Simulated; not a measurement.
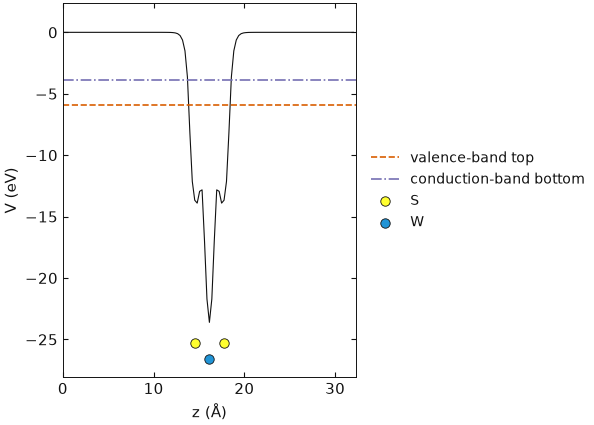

Plane-averaged electrostatic potential energy of an electron across the slab; circles at the bottom mark the heights of the atoms.

System: WS2 (slab), 3 atoms in the cell.

```yaml
crystal:
  lattice:
    - [3.15974, 0.00000, 0.00000]
    - [-1.57987, 2.73641, 0.00000]
    - [0.00000, 0.00000, 32.29053]
  atoms:
    - { symbol: S, position: [0.33333, 0.66667, 0.45120] }
    - { symbol: W, position: [0.66667, 0.33333, 0.50001] }
    - { symbol: S, position: [0.33333, 0.66667, 0.54881] }
```

Level of theory: DFT r2SCAN, scalar-relativistic, plane waves, PAW, no spin polarisation, 12×12×1 k mesh, 500 eV cutoff.

Question: What are the ionisation potential and the electron affinity of the slab?

Answer: From the vacuum level at the right face the ionisation potential is 5.90 eV and the electron affinity 3.85 eV; the left face gives the same. The slab's gap, their difference before rounding, is 2.04 eV. The two vacuum levels agree, so the slab has no net dipole along its normal.

Question: How thick are slab and vacuum?

Answer: The outermost atoms are 3.2 Å apart, which leaves 29.1 Å of vacuum in a cell 32.3 Å high.

Spin-orbit coupling is left out, which matters for W.

Cost: the r2SCAN single point behind this (3 atoms in its input) took 30 s of wall time on one thread of Arm Neoverse V2, with a peak memory of 0.94 GiB. Launch command: `dft run input.yaml --threads 1 --pin off --max-ram 2560MiB --backend cpu --events-out ev --progress --plain --runs-dir out`. The host was shared with other jobs. The program was a development build.
